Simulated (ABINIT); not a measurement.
**Geometry relaxation, with input and output: ZrC (part 1 of 3)**

The run: geometry relaxation of ZrC (4 atoms in the cell). Method and program: Kohn-Sham DFT of a periodic cell, PBEsol, unnamed-code PAW PBE default generated set, frozen core, no spin polarisation (ABINIT 10.8.3).

The structure derives from a Materials Project entry.

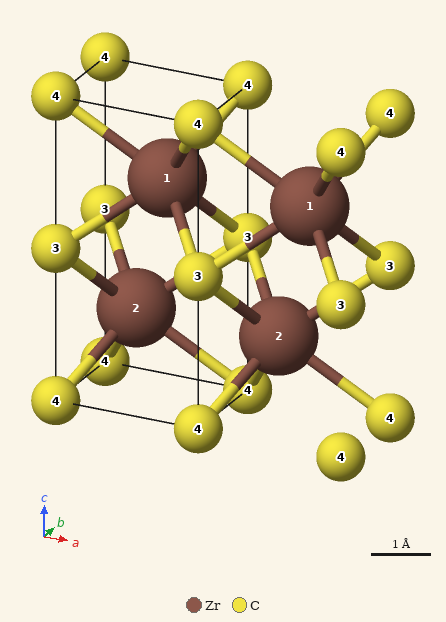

**Figure 1.** The structure as given in the input (ball-and-stick view of the cell of the calculation, repeated 2 × 1 × 1, seen slightly off an axis; atoms are numbered from 1 in the order of the input). An atom can appear more than once, as a periodic image. Near neighbours in the periodic cell (some may lie outside the picture): Zr has 6 C at 2.36 Å; C has 6 Zr at 2.36 Å.

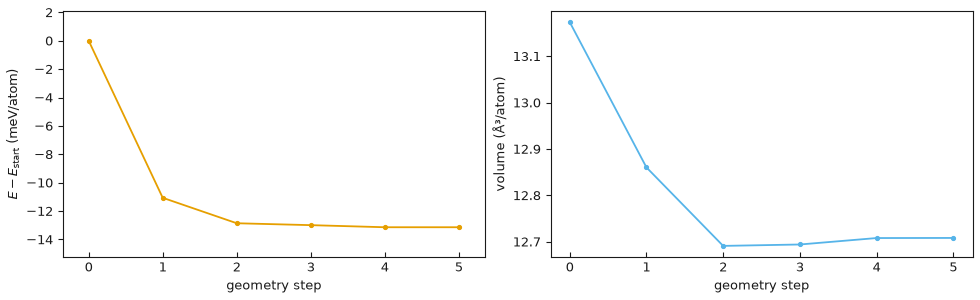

**Figure 2.** Progress of the relaxation, step by step (steps are counted from 0).

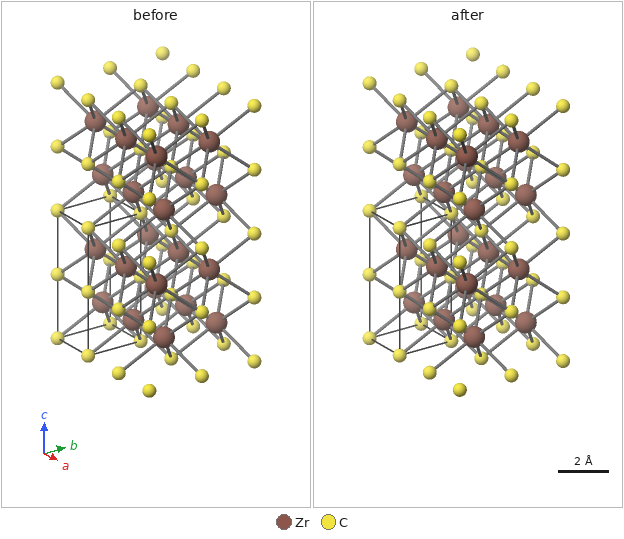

**Figure 3.** Before (left) and after (right) the relaxation, at one scale (ball-and-stick view of the cell of the calculation, repeated 3 × 2 × 2, seen slightly off an axis). Over 5 geometry steps the energy falls by 13.1 meV per atom. All forces vanish by symmetry, so only the cell relaxes. The atoms keep their places relative to the cell (all moves are under 0.005 Å). The volume changes by −3.5 %, with a = b 3.391 → 3.335 Å (−1.7 %), c 5.290 → 5.277 Å (−0.3 %). Among the contacts that change: Zr1–C3 2.363 → 2.334 Å. The space group stays P6_3/mmc (No. 194). (Atoms are counted from 1 in the order of the input.)

These pictures come from the run below.

The input:
```
pp_dirpath "./"
pseudos "Zr.GGA_PBE-dft.xml, C.GGA_PBE-dft.xml"

acell 3*1.0 Angstrom
rprim
     3.3914762718     0.0000000000     0.0000000000
    -1.6957381359     2.9371046077     0.0000000000
     0.0000000000     0.0000000000     5.2900530000
ntypat 2
znucl 40 6
natom 4
typat 1 1 2 2
chkprim 0
chksymtnons 0
tolsym 1.0e-6
xred
            2/3            1/3            3/4
            1/3            2/3            1/4
            0.0            0.0            1/2
            0.0            0.0            0.0

ecut 15.4
pawecutdg 30.8
pawxcdev 0
pawovlp -1
ecutsm 0.5

kptopt 1
ngkpt 7 7 4
nshiftk 1
shiftk 0.0 0.0 0.0

ixc -116133

nband 20
occopt 3
tsmear 0.00183747

nstep 80
tolvrs 1.0e-10

iomode 3
prteig 0
prtebands 0
prtwf 0
prtden 0

ionmov 2
optcell 2
ntime 50
tolmxf 2.0e-5
dilatmx 1.08
```

Run as:
```bash
mpirun --bind-to none -np 4 abinit run.abi > log 2>&1
```

Log:
```
.Version 10.8.3 of ABINIT
 Symmetries : space group P6_3/m m c (#194); Bravais hP (primitive hexag.)
================================================================================
 Values of the parameters that define the memory need of the present run
     intxc =       0    ionmov =       2      iscf =      17    lmnmax =      33
     lnmax =       9     mgfft =      40  mpssoang =       4    mqgrid =    3001
     natom =       4  nloc_mem =       2    nspden =       1   nspinor =       1
    nsppol =       1      nsym =      24    n1xccc =       1    ntypat =       2
    occopt =       3   xclevel =       2
       mpw =        1309          nfft =       29160          nkpt =          24
Pmy_natom=         1
 PAW method is used; the additional fine FFT grid is defined by:
   mgfftf=        54    nfftf =     69984
================================================================================
================================================================================

--------------------------------------------------------------------------------
------------- Echo of variables that govern the present computation ------------
--------------------------------------------------------------------------------
 -outvars: echo values of preprocessed input variables --------
            acell      1.8897261259E+00  1.8897261259E+00  1.8897261259E+00 Bohr
              amu      9.12240000E+01  1.20110000E+01
          chkprim           0
      chksymtnons           0
          dilatmx      1.08000000E+00
             ecut      1.54000000E+01 Hartree
           ecutsm      5.00000000E-01 Hartree
           ionmov           2
              ixc     -116133
         kptrlatt        7    0    0      0    7    0      0    0    4
          kptrlen      3.99870054E+01
            natom           4
            nband          20
            ngfft          27      27      40
          ngfftdg          36      36      54
             nkpt          24
            nstep          80
             nsym          24
            ntime          50
           ntypat           2
           occopt           3
          optcell           2
        pawecutdg      3.08000000E+01 Hartree
          pawovlp     -1.0000000000E+00
         pawxcdev           0
           prtden           0
        prtebands           0
           prteig           0
            prtwf           0
            rprim      3.3914762718E+00  0.0000000000E+00  0.0000000000E+00
                      -1.6957381359E+00  2.9371046077E+00  0.0000000000E+00
                       0.0000000000E+00  0.0000000000E+00  5.2900530000E+00
          spgroup         194
           tolmxf      2.00000000E-05
           tolsym      1.00000000E-06
           tolvrs      1.00000000E-10
           tsmear      1.83747000E-03 Hartree
            typat      1  1  2  2
           useylm           1
           xangst      1.6957381359E+00  9.7903486923E-01  3.9675397500E+00
                       4.7175871714E-17  1.9580697385E+00  1.3225132500E+00
                       0.0000000000E+00  0.0000000000E+00  2.6450265000E+00
                       0.0000000000E+00  0.0000000000E+00  0.0000000000E+00
            xcart      3.2044806581E+00  1.8501077706E+00  7.4975635212E+00
                       8.9149477290E-17  3.7002155411E+00  2.4991878404E+00
                       0.0000000000E+00  0.0000000000E+00  4.9983756808E+00
                       0.0000000000E+00  0.0000000000E+00  0.0000000000E+00
             xred      6.6666666667E-01  3.3333333333E-01  7.5000000000E-01
                       3.3333333333E-01  6.6666666667E-01  2.5000000000E-01
                       0.0000000000E+00  0.0000000000E+00  5.0000000000E-01
                       0.0000000000E+00  0.0000000000E+00  0.0000000000E+00
            znucl       40.00000    6.00000

================================================================================

 chkinp: Checking input parameters for consistency.

================================================================================
== DATASET  1 ==================================================================

--- !DatasetInfo
iteration_state: {dtset: 1, }
dimensions: {natom: 4, nkpt: 24, mband: 20, nsppol: 1, nspinor: 1, nspden: 1, mpw: 1309, }
cutoff_energies: {ecut:  15.4, pawecutdg:  30.8, }
electrons: {nelect:   3.20000000E+01, charge:   0.00000000E+00, occopt:   3.00000000E+00, tsmear:   1.83747000E-03, }
meta: {optdriver: 0, ionmov: 2, optcell: 2, iscf: 17, paral_kgb: 0, }
...

 Real(R)+Recip(G) space primitive vectors, cartesian coordinates (Bohr,Bohr^-1):
 R(1)=  6.4089613  0.0000000  0.0000000  G(1)=  0.1560315  0.0900848  0.0000000
 R(2)= -3.2044807  5.5503233  0.0000000  G(2)=  0.0000000  0.1801697  0.0000000
 R(3)=  0.0000000  0.0000000  9.9967514  G(3)=  0.0000000  0.0000000  0.1000325
 Unit cell volume ucvol=  3.5560251E+02 bohr^3
 Angles (23,13,12)=  9.00000000E+01  9.00000000E+01  1.20000000E+02 degrees

 Coarse grid specifications (used for wave-functions):

 getcut: wavevector=  0.0000  0.0000  0.0000  ngfft=  27  27  40
         ecut(hartree)=     17.963   => boxcut(ratio)=   2.09726

 Fine grid specifications (used for densities):

 getcut: wavevector=  0.0000  0.0000  0.0000  ngfft=  36  36  54
         ecut(hartree)=     35.925   => boxcut(ratio)=   2.00203

--- Pseudopotential description ------------------------------------------------
- pspini: atom type   1  psp file is ./Zr.GGA_PBE-dft.xml
 Pseudopotential format is: paw10
 basis_size (lnmax)=  9 (lmn_size= 33), orbitals=   0   0   0   1   1   2   2   3   3
 Spheres core radius: rc_sph= 2.63805767
 Shapefunction is NUMERIC type: directly read from atomic data file
 Radius for shape functions =  2.63805767
 Compensation charge density is not taken into account in XC energy/potential

- pspini: atom type   2  psp file is ./C.GGA_PBE-dft.xml
 Pseudopotential format is: paw10
 basis_size (lnmax)=  5 (lmn_size= 13), orbitals=   0   0   1   1   2
 Spheres core radius: rc_sph= 2.00310969
 Shapefunction is NUMERIC type: directly read from atomic data file
 Radius for shape functions =  2.00310969
 Compensation charge density is not taken into account in XC energy/potential

   2.26066628E+03                                ecore*ucvol(ha*bohr**3)
--------------------------------------------------------------------------------

================================================================================

=== [ionmov= 2] Broyden-Fletcher-Goldfarb-Shanno method (forces)
================================================================================

--- Iteration: ( 1/50) Internal Cycle: (1/1)
--------------------------------------------------------------------------------

---SELF-CONSISTENT-FIELD CONVERGENCE--------------------------------------------

--- !BeginCycle
iteration_state: {dtset: 1, itime: 1, icycle: 1, }
solver: {iscf: 17, nstep: 80, nline: 4, wfoptalg: 10, }
tolerances: {tolvrs: 1.00E-10, }
...

     iter   Etot(hartree)      deltaE(h)  residm     nres2
 ETOT  1  -106.32553272199    -1.063E+02 4.940E-01 2.472E+01
 ETOT  2  -106.61242038674    -2.869E-01 1.806E-02 1.429E+01
 ETOT  3  -106.56200508918     5.042E-02 9.923E-03 9.108E-01
 ETOT  4  -106.56103079077     9.743E-04 1.509E-03 7.040E-03
 ETOT  5  -106.56104220295    -1.141E-05 5.322E-04 5.026E-03
 ETOT  6  -106.56103233265     9.870E-06 2.541E-04 1.881E-04
 ETOT  7  -106.56103187060     4.621E-07 9.534E-05 1.521E-05
 ETOT  8  -106.56103184457     2.603E-08 5.740E-05 2.069E-07
 ETOT  9  -106.56103184433     2.350E-10 3.413E-05 3.032E-08
 ETOT 10  -106.56103184422     1.082E-10 3.197E-05 2.970E-10
 ETOT 11  -106.56103184422    -2.700E-13 2.425E-05 8.028E-12

 At SCF step   11       nres2   =  8.03E-12 < tolvrs=  1.00E-10 =>converged.

 Cartesian components of stress tensor (hartree/bohr^3)
  sigma(1 1)=  3.06872475E-04  sigma(3 2)=  0.00000000E+00
  sigma(2 2)=  3.06872475E-04  sigma(3 1)=  0.00000000E+00
  sigma(3 3)=  1.85493578E-04  sigma(2 1)=  0.00000000E+00

--- !ResultsGS
iteration_state: {dtset: 1, itime: 1, icycle: 1, }
comment   : Summary of ground state results
lattice_vectors:
- [  6.4089613,   0.0000000,   0.0000000, ]
- [ -3.2044807,   5.5503233,   0.0000000, ]
- [  0.0000000,   0.0000000,   9.9967514, ]
lattice_lengths: [   6.40896,    6.40896,    9.99675, ]
lattice_angles: [ 90.000,  90.000, 120.000, ] # degrees, (23, 13, 12)
lattice_volume:   3.5560251E+02
convergence: {deltae: -2.700E-13, res2:  8.028E-12, residm:  2.425E-05, diffor: null, }
etotal    :  -1.06561032E+02
entropy   :   0.00000000E+00
fermie    :   3.44473165E-01
cartesian_stress_tensor: # hartree/bohr^3
- [  3.06872475E-04,   0.00000000E+00,   0.00000000E+00, ]
- [  0.00000000E+00,   3.06872475E-04,   0.00000000E+00, ]
- [  0.00000000E+00,   0.00000000E+00,   1.85493578E-04, ]
pressure_GPa:  -7.8381E+00
xred      :
- [  6.6667E-01,   3.3333E-01,   7.5000E-01, Zr]
- [  3.3333E-01,   6.6667E-01,   2.5000E-01, Zr]
- [  0.0000E+00,   0.0000E+00,   5.0000E-01,  C]
- [  0.0000E+00,   0.0000E+00,   0.0000E+00,  C]
cartesian_forces: # hartree/bohr
- [  4.46396133E-29,   2.57726928E-29,  -0.00000000E+00, ]
- [ -4.98913325E-29,  -2.88047743E-29,  -0.00000000E+00, ]
- [  2.62585961E-30,   1.51604075E-30,  -0.00000000E+00, ]
- [  2.62585961E-30,   1.51604075E-30,  -0.00000000E+00, ]
force_length_stats: {min:   3.03208150E-30, max:   5.76095485E-29, mean:   2.88047743E-29, }
...

 Integrated electronic density in atomic spheres:
 ------------------------------------------------
 Atom  Sphere_radius  Integrated_density
    1        2.63806         10.26513345
    2        2.63806         10.26513345
    3        2.00311          3.74675419
    4        2.00311          3.74675419

---OUTPUT-----------------------------------------------------------------------

 Cartesian coordinates (xcart) [bohr]
  3.20448065810839E+00  1.85010777056494E+00  7.49756352115263E+00
  8.91494772898398E-17  3.70021554112988E+00  2.49918784038421E+00
  0.00000000000000E+00  0.00000000000000E+00  4.99837568076842E+00
  0.00000000000000E+00  0.00000000000000E+00  0.00000000000000E+00
 Reduced coordinates (xred)
  6.66666666666667E-01  3.33333333333333E-01  7.50000000000000E-01
  3.33333333333333E-01  6.66666666666667E-01  2.50000000000000E-01
  0.00000000000000E+00  0.00000000000000E+00  5.00000000000000E-01
  0.00000000000000E+00  0.00000000000000E+00  0.00000000000000E+00
 Cartesian forces (fcart) [Ha/bohr]; max,rms= 4.98913E-29 2.23498E-29 (free atoms)
  4.46396133233388E-29  2.57726927688464E-29 -0.00000000000000E+00
 -4.98913325378492E-29 -2.88047742710637E-29 -0.00000000000000E+00
  2.62585960725522E-30  1.51604075110861E-30 -0.00000000000000E+00
  2.62585960725522E-30  1.51604075110861E-30 -0.00000000000000E+00
 Gradient of E wrt nuclear positions in reduced coordinates (gred)
 -2.86093554960154E-28  3.09734628863451E-44 -0.00000000000000E+00
  3.19751620249583E-28  3.42482524685772E-44  0.00000000000000E+00
 -1.68290326447149E-29  1.92083866392496E-46 -0.00000000000000E+00
 -1.68290326447149E-29  1.92083866392496E-46 -0.00000000000000E+00
 Scale of Primitive Cell (acell) [bohr]
  1.88972612590778E+00  1.88972612590778E+00  1.88972612590778E+00
 Real space primitive translations (rprimd) [bohr]
  6.40896131621678E+00  0.00000000000000E+00  0.00000000000000E+00
 -3.20448065810839E+00  5.55032331169482E+00  0.00000000000000E+00
  0.00000000000000E+00  0.00000000000000E+00  9.99675136153684E+00
 Unitary Cell Volume (ucvol) [Bohr^3]=  3.55602514029769E+02
 Angles (23,13,12)= [degrees]
  9.00000000000000E+01  9.00000000000000E+01  1.20000000000092E+02
 Lengths [Bohr]
  6.40896131621678E+00  6.40896131619888E+00  9.99675136153684E+00
 Stress tensor in cartesian coordinates (strten) [Ha/bohr^3]
  3.06872474641860E-04  0.00000000000000E+00  0.00000000000000E+00
  0.00000000000000E+00  3.06872474777290E-04  0.00000000000000E+00
  0.00000000000000E+00  0.00000000000000E+00  1.85493578445758E-04
 Total energy (etotal) [Ha]= -1.06561031844224E+02

--- Iteration: ( 2/50) Internal Cycle: (1/1)
--------------------------------------------------------------------------------

---SELF-CONSISTENT-FIELD CONVERGENCE--------------------------------------------

--- !BeginCycle
iteration_state: {dtset: 1, itime: 2, icycle: 1, }
solver: {iscf: 17, nstep: 80, nline: 4, wfoptalg: 10, }
tolerances: {tolvrs: 1.00E-10, }
...
```

Cost: the PBEsol cell relaxation behind this (4 atoms in its input) took 97 s (wall time) on 4 MPI ranks of Arm Neoverse V2. The host was shared with other jobs, which can slow a run.
